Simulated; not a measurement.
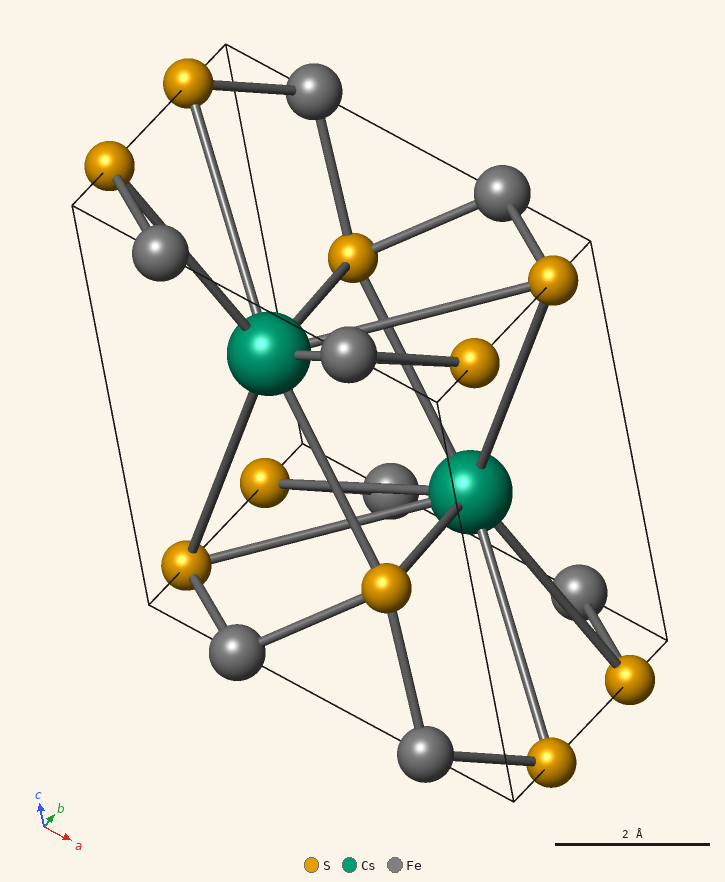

This ball-and-stick model is shown slightly off an axis. Thin lines show the cell (the run's own, in a reduced setting), with boundary atoms drawn in all their periodic places.

```cif
data_structure
_symmetry_space_group_name_H-M 'P 1'
_symmetry_Int_Tables_number 1
_cell_length_a 5.4474
_cell_length_b 7.1661
_cell_length_c 7.4926
_cell_angle_alpha 118.569
_cell_angle_beta 111.317
_cell_angle_gamma 90.000
_cell_volume 233.84
loop_
_atom_site_label
_atom_site_type_symbol
_atom_site_fract_x
_atom_site_fract_y
_atom_site_fract_z
_atom_site_occupancy
S1 S 0.00000 0.24400 0.00000 1
S2 S 0.00000 0.75600 0.00000 1
Cs1 Cs 0.32900 0.32900 0.65800 1
Cs2 Cs 0.67100 0.67100 0.34200 1
Fe1 Fe 0.24200 0.00000 0.00000 1
Fe2 Fe 0.75800 0.00000 0.00000 1
S3 S 0.65100 0.15100 0.30200 1
S4 S 0.34900 0.84900 0.69800 1
```

Run with an electronic-structure code, DFT, PAW plane waves, r2SCAN and these settings: E_cut = 500 eV, k-points about 0.36 Å⁻¹ apart, Fermi-Dirac smearing of 0.1 eV, collinear spins.

Which magnetic order comes out?

In the lowest state found: antiferromagnetic (within this cell). Site moments: 1 Fe +3.2 μB and 1 Fe −3.2 μB. The net spin moment of the whole cell is 0.0 μB.

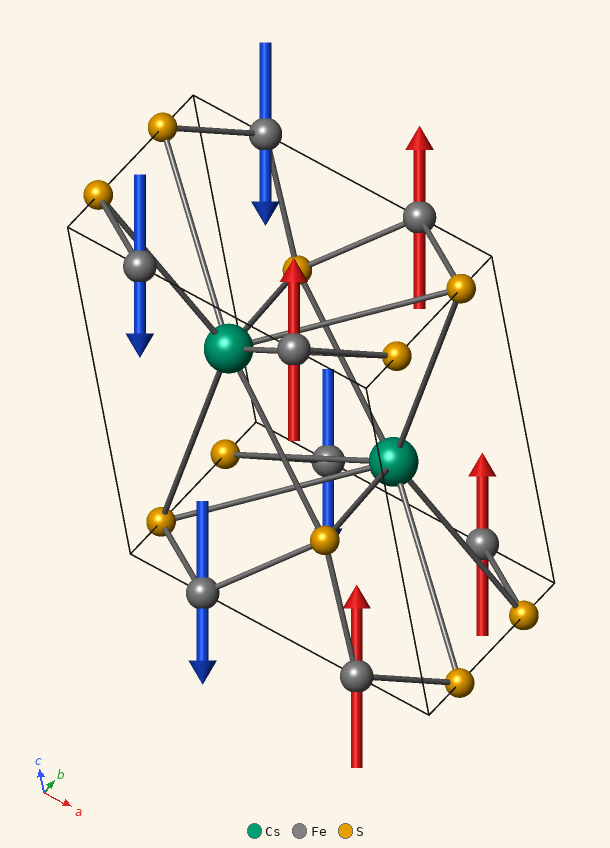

Arrows are the site magnetic moments above 0.25 μB (those induced on non-metal atoms are left out); longer means larger, and red and blue are up and down (without spin-orbit coupling the axis itself is arbitrary).

About the cell: it is a structure as deposited in the Crystallography Open Database, scaled to 101.5 % of the listed volume, and it is unrelaxed. It went into a calculation with the program.

Cost: the run behind this (8 atoms in its input) took 7.2 min of wall time on one thread (processor not recorded). The program was a development build.
